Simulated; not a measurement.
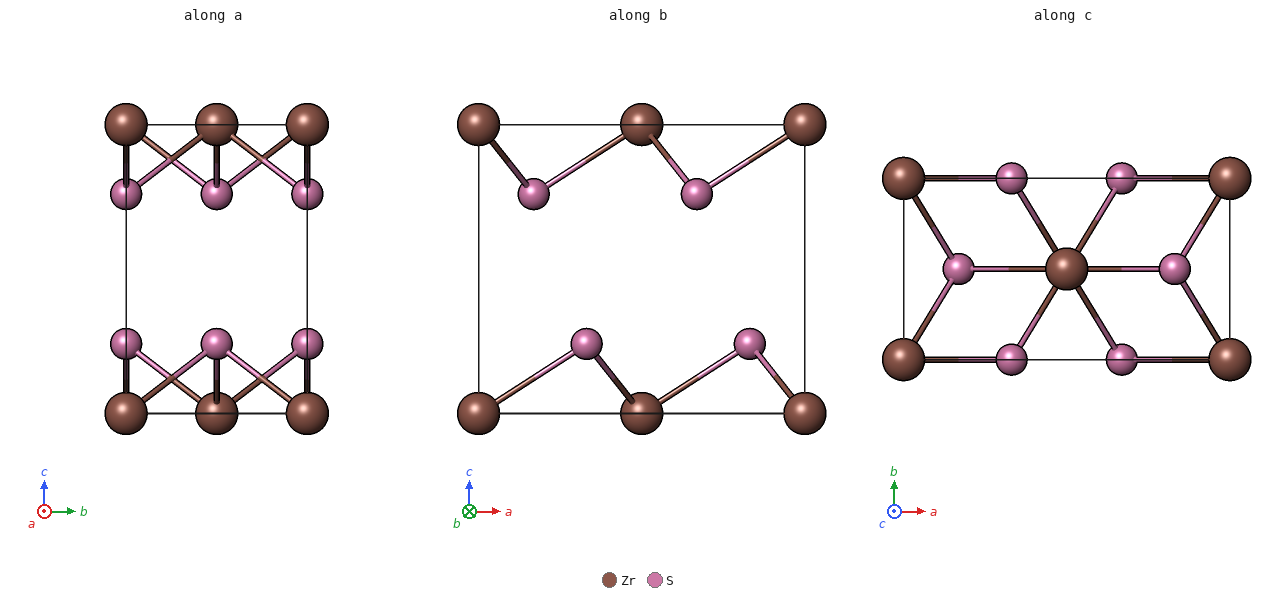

A ball-and-stick picture of a crystal structure, seen along the a axis, along the b axis and along the c axis. The parallelepiped is the conventional unit cell.

Size of the cell: a = 6.616 Å, b = 3.674 Å, c = 5.857 Å, α = 90.00°, β = 90.00°, γ = 90.00°.

The composition is ZrS$_{2}$.

Give the crystal system and centring.

Base-centred monoclinic.

Which space group does it belong to?

C2/m (No. 12), with Zr on 2a and S on 4i.

Describe the environment of the S atoms.

Three Zr in a trigonal pyramidal arrangement at about 2.6 Å.

Describe the bonded network.

The bonds build ZrS2 layers parallel to (001).

It goes back to a structure listed in the Materials Project. The cell was then strained or its atoms displaced on purpose. It was run through an electronic-structure code as a DFT input.

The PBE single point behind this (3 atoms in its input) took 3.6 s of wall time on 4 threads of Intel Xeon Platinum 8259CL (Skylake/Cascade Lake), with a peak memory of 0.52 GiB. The host was shared, so the time is rough. The program was a development build.
